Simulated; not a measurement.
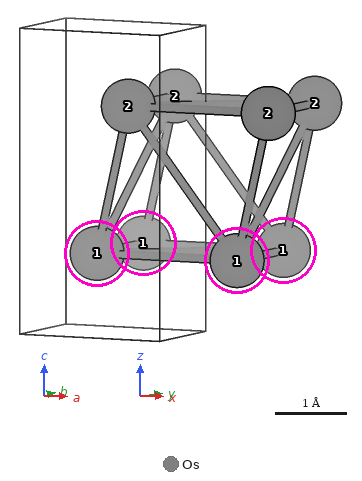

Solid Os (P6_3/mmc): Os1 (one in each cell of 2 atoms) is moved over the plane of the Cartesian directions [1 1 0] and z, all else fixed. The picture shows the reference cell. The ringed atoms are those of the scanned coordinate. Style: ball-and-stick. Shown: the cell of the calculation, repeated 2 × 2 × 1 with one cell outlined, nearly along the normal of the scanned plane.

Method: DFT PBEsol, scalar-relativistic, plane waves, PAW. (plane-wave cutoff 420 eV; k-point mesh 18 × 18 × 12; occupations gaussian; smearing width 0.15 eV; no spin polarisation). Energies (free energies at the smearing named) are counted from the cell as listed in its source, which wasn't relaxed.

The input:
```yaml
crystal:
  lattice:
    - [2.7340999755, 0.0, 0.0]
    - [-1.3670499878, 2.3678000353, 0.0]
    - [0.0, 0.0, 4.3197]
  atoms:
    - { symbol: Os, position: [0.3333333333, 0.6666666667, 0.25] }
    - { symbol: Os, position: [0.6666666667, 0.3333333333, 0.75] }
basis:
  ecutwfc: 420
kpoints:
  mp_grid: { grid: [18, 18, 12] }
hamiltonian:
  xc: pbesol
scf:
  occupations: { method: gaussian, width: 0.15 }
output:
  forces: true
  stress: true
  eigenvalues: true
```

Command:
```bash
dft run input.yaml --threads 1 --pin off --max-ram 2560MiB --backend cpu --events-out ev --progress --plain --runs-dir out
```

**Give the energy at each point on a grid with rows −0.60, −0.30, 0.00, 0.30, 0.60 and columns −0.60, −0.30, 0.00, 0.30, 0.60 (displacement along [1 1 0] (Å); displacement along z (Å)).**

Rows: displacement along [1 1 0] (Å); columns: displacement along z (Å); values in eV/cell.

```
       −0.60  −0.30  0.00  0.30  0.60
−0.60   7.98   2.66  1.38  2.66  7.98
−0.30   5.20   1.32  0.40  1.32  5.20
 0.00   4.41   0.85  0.00  0.85  4.41
 0.30   5.06   1.32  0.44  1.32  5.06
 0.60   6.58   2.42  1.47  2.42  6.58
```

In pairs of (displacement along [1 1 0] (Å); displacement along z (Å)): the lowest computed point lies at (0.00, 0.00) (0.00 eV/cell), the highest at (−0.60, −0.60), (−0.60, 0.60) (7.98 eV/cell).  Over the ranges scanned the energy rises more along the second axis, the displacement along z.

As a map, interpolated between the computed points (dots):

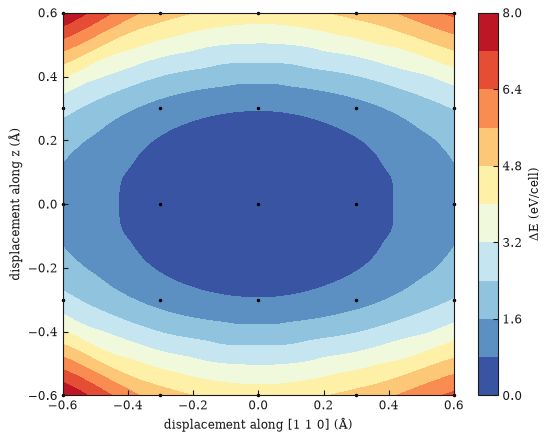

Run times: 15 of the runs behind this (PBEsol single point; inputs of 2 atoms) needed 5.9 to 69 s of wall time each (median 38 s), on one thread of Arm Neoverse V1 or Arm Neoverse V2. The hosts were shared, and the program was a development build.
